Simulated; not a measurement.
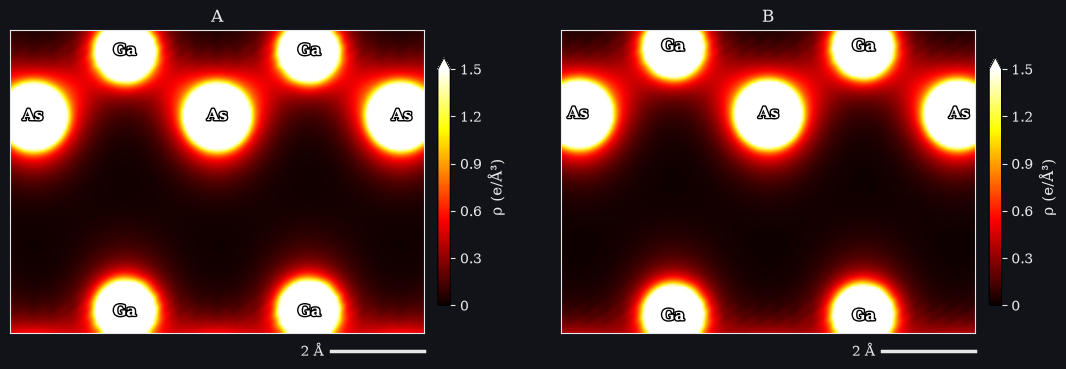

GaAs. The valence electron density of two cells that differ in size, on the (011̄) plane of each (indices in the axes of the calculation cell), at one length scale and on one colour scale; one has 21.7 and the other 23.9 Å³ an atom.

All numbers below come from an electronic-structure code, DFT, PBE, PAW with the program's default frozen-core files, scalar-relativistic.

The density is the valence pseudo-density of a PAW calculation; it isn't the true density close to the nuclei.

The larger cell:

```xyz
2
Lattice="0.0000 2.8823 2.8823 2.8823 0.0000 2.8823 2.8823 2.8823 0.0000" Properties=species:S:1:pos:R:3 pbc="T T T"
Ga    0.0000    0.0000    0.0000
As    4.3234    4.3234    4.3234
```

The smaller cell: a = 3.944 Å, b = 3.944 Å, c = 3.944 Å, α = 60.00°, β = 60.00°, γ = 60.00°.

Which panel shows the smaller cell, and what does the compression change?

Answer. Panel A is the smaller cell, by 9 % in volume. From the larger cell to the smaller, Ga–As goes from 2.50 to 2.42 Å, and the density at its midpoint from 0.46 to 0.52 e/Å³; the pressure goes from −0.6 to 7 GPa.

Timing: of two timed runs behind this (inputs of 2 atoms), the shorter needed 3.8 s of wall time and the longer 8.9 s, on one thread of Arm Neoverse V1 or Intel Xeon 6975P-C (Granite Rapids). The hosts were shared with other jobs. The program was a development build.
